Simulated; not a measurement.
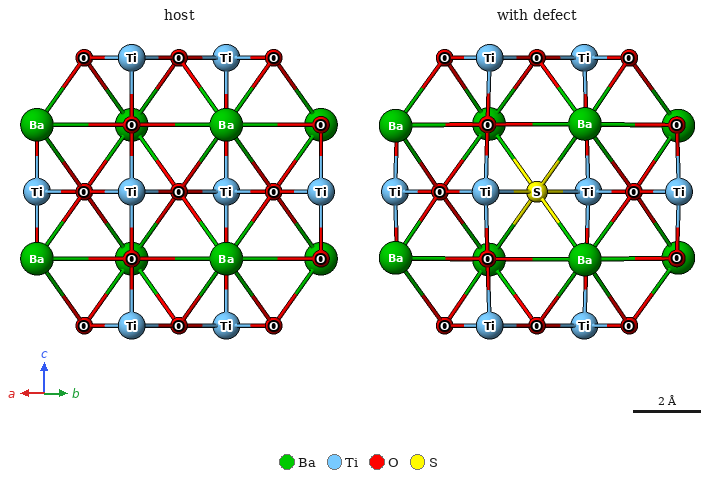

Left: perfect BaTiO3. Right: the same region with one point defect, after relaxing the atoms in a supercell of 20 sites. The picture is a ball-and-stick view of the atoms within 5.4 Å of one point, in a slice 3.4 Å thick across the line of sight, seen along [110].

Computed with DFT, PBE, plane-wave PAW, default files, scalar-relativistic. Set-up: plane-wave cutoff 420 eV; k-point mesh 3 × 3 × 3; occupations fermi dirac; smearing width 0.01 eV; no spin polarisation. The axes drawn are those of the host's conventional cell.

Which defect is it?

Answer. An oxygen atom is replaced by sulfur.

The charge state of the cell is 0.

How does the lattice respond?

Answer. In the host the O atom has 2 Ti at 2.00 Å; the S atom ends with 2 Ti at 2.17 Å. Of the host's atoms, a titanium atom moves furthest from its site, by 0.17 Å. Relaxing the atoms from the host's sites lowers the energy by 1.47 eV.

Limits of the set-up: the periodic images lie only 6.9 Å apart, so the values are limited by the cell's size.

The run behind this (20 atoms in its input) took 74 s (wall time) on one thread of Intel Xeon Platinum 8488C (Sapphire Rapids), with a peak memory of 0.77 GiB. The machine was shared, and the program was a development build.
